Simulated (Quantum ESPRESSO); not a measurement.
## WS2: 7 runs along one coordinate

System: WS2 (P6₃/mmc, 6 atoms in the cell).
Method: Kohn-Sham DFT of a periodic cell, PBEsol, GBRV 1.5 PBEsol, no spin polarisation (Quantum ESPRESSO 7.5).

The 7 runs differ only in the geometry, by an even scaling of the cell at fixed fractional positions. The structure derives from an entry of the Crystallography Open Database.

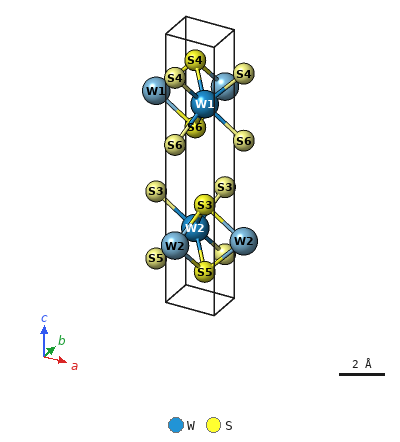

Figure 1. The structure of run 4 (ball-and-stick view of the cell of the calculation, seen slightly off an axis; neighbours outside the cell are drawn fainter; atoms are numbered from 1 in the order of the input). An atom can appear more than once, as a periodic image.

### Input of run 4
```
&CONTROL
  calculation = 'scf'
  prefix = 'pwscf'
  outdir = './tmp'
  pseudo_dir = './pseudo'
  tprnfor = .true.
  tstress = .true.
  disk_io = 'low'
/
&SYSTEM
  ibrav = 0
  celldm(1) = 8
  nat = 6
  ntyp = 2
  ecutwfc = 56
  ecutrho = 448
  nbnd = 36
  occupations = 'smearing'
  smearing = 'fd'
  degauss = 0.00367493
/
&ELECTRONS
  conv_thr = 1.2d-09
  electron_maxstep = 120
  mixing_beta = 0.5
/
ATOMIC_SPECIES
W    183.8400 w_pbesol_v1.2.uspp.F.UPF
S     32.0600 s_pbesol_v1.4.uspp.F.UPF
CELL_PARAMETERS alat
  0.7511661345387   0.0000000000000   0.0000000000000
 -0.3755830672694   0.6505289549650   0.0000000000000
  0.0000000000000   0.0000000000000   2.9526970697278
ATOMIC_POSITIONS crystal
W      0.6666666667    0.3333333333    0.7500000000
W      0.3333333333    0.6666666667    0.2500000000
S      0.6666666667    0.3333333333    0.3750000000
S      0.3333333333    0.6666666667    0.8750000000
S      0.6666666667    0.3333333333    0.1250000000
S      0.3333333333    0.6666666667    0.6250000000
K_POINTS automatic
10 10 3 0 0 0
```

### File pp_density.in of run 4
```
&INPUTPP
  prefix = 'pwscf'
  outdir = './tmp'
  filplot = 'density.dat'
  plot_num = 0
/
&PLOT
  nfile = 1
  filepp(1) = 'density.dat'
  iflag = 3
  output_format = 6
  fileout = 'density.cube'
/
```

### File pp_potential.in of run 4
```
&INPUTPP
  prefix = 'pwscf'
  outdir = './tmp'
  filplot = 'potential.dat'
  plot_num = 11
/
&PLOT
  nfile = 1
  filepp(1) = 'potential.dat'
  iflag = 3
  output_format = 6
  fileout = 'potential.cube'
/
```

Command:
```bash
OMP_NUM_THREADS=1 mpirun -n 2 pw.x -nk 2 -in pw.in > pw.out
OMP_NUM_THREADS=1 mpirun -n 1 pp.x -in pp_density.in > pp_density.out
OMP_NUM_THREADS=1 mpirun -n 1 pp.x -in pp_potential.in > pp_potential.out
```

Lattice vectors (Å) and fractional positions of run 4:
```
   3.180000    0.000000    0.000000
  -1.590000    2.753961    0.000000
   0.000000    0.000000   12.500000
W   0.666667  0.333333  0.750000
W   0.333333  0.666667  0.250000
S   0.666667  0.333333  0.375000
S   0.333333  0.666667  0.875000
S   0.666667  0.333333  0.125000
S   0.333333  0.666667  0.625000
```

Run 3 has the same physical settings and fractional positions; its lattice vectors (Å) are:
```
   3.158657    0.000000    0.000000
  -1.579329    2.735477    0.000000
   0.000000    0.000000   12.416105
```

### Results, with one run withheld

| run | volume per atom (Å³) | free energy per atom, from the lowest run given (meV) | pressure (GPa) | gap on the mesh (eV) |
| --- | --- | --- | --- | --- |
| 1 | 17.150 | 18.61 | 8.56 | 1.01 |
| 2 | 17.515 | 3.86 | 4.45 | 1.03 |
| 3 | 17.880 | ? | ? | ? |
| 4 | 18.245 | 0.00 | −2.52 | 1.08 |
| 5 | 18.610 | 9.15 | −5.47 | 1.10 |
| 6 | 18.975 | 24.66 | −8.12 | 1.11 |
| 7 | 19.340 | 45.89 | −10.49 | 1.13 |

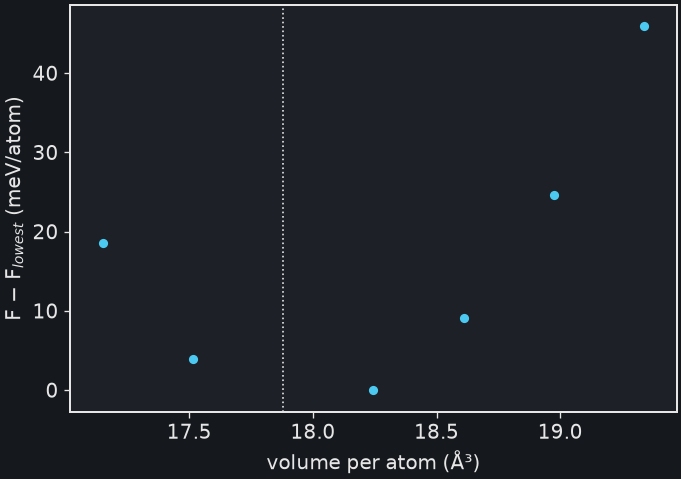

Figure 2. Free energy per atom of the runs given; the dotted line marks run 3.

Estimate the energy of run 3 from the others.

A cubic polynomial in V^(−2/3) (the Birch–Murnaghan form), fitted to the 6 runs given, misses them by under 0.01 meV per atom. With x = V^(−2/3) − 0.14411 Å⁻², it reads F = 0.57013 − 3327.7 x + 9.8367e+05 x² + 1.3706e+06 x³ (meV per atom). At run 3 it gives −2.04 meV per atom, and the run itself gives −2.03. The slope of the fit gives a pressure −dF/dV of 0.78 GPa there, and the run prints 0.78 GPa. The fit has its minimum at 17.963 Å³ per atom, where V d²F/dV² gives 167 GPa. Cell shape and fractional positions are held, so this is the stiffness under even scaling; the relaxed bulk modulus wasn't computed and can be far lower in a crystal of layers, chains or molecules like this one. The gap on the mesh goes, without turning, from 1.01 eV in run 1 to 1.13 eV in run 7; run 3 has 1.06 eV. These are gaps of this functional on this mesh, which can miss the band edges; they aren't the measured gap.

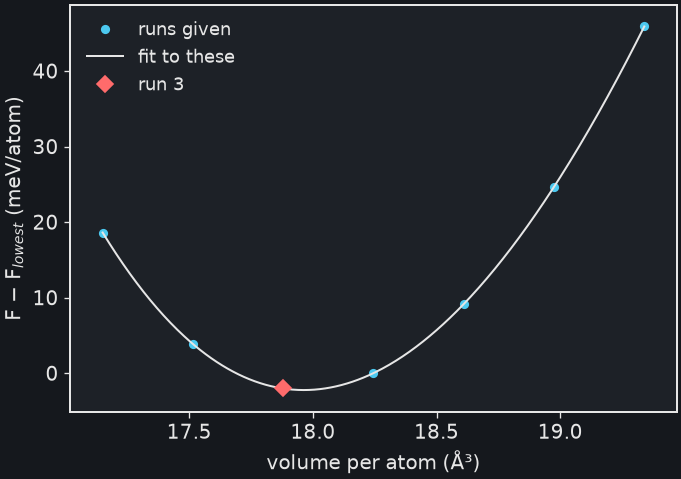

Figure 3. The fit and the withheld run.

### Some lines of the output (run 3)
```
[...]
     total energy              =    -414.52414837 Ry
     total energy              =    -414.52716603 Ry
     total energy              =    -414.53269421 Ry
     total energy              =    -414.53286548 Ry
     total energy              =    -414.53292600 Ry
     total energy              =    -414.53293222 Ry
     total energy              =    -414.53293264 Ry
     total energy              =    -414.53293268 Ry
     total energy              =    -414.53293269 Ry
     the Fermi energy is    12.0138 ev
!    total energy              =    -414.53293269 Ry
     The total energy is F=E-TS. E is the sum of the following terms:
     Computing stress (Cartesian axis) and pressure
          total   stress  (Ry/bohr**3)                   (kbar)     P=        7.77
```

Notes on the run: negative rho. Spin–orbit coupling is left out, which matters for W.

Cost: 7 timed runs behind this (PBEsol single point; inputs of 6 atoms) needed 77 to 95 s of wall time each (median 82 s), on 2 MPI ranks of Arm Neoverse V2. The hosts were shared with other jobs.
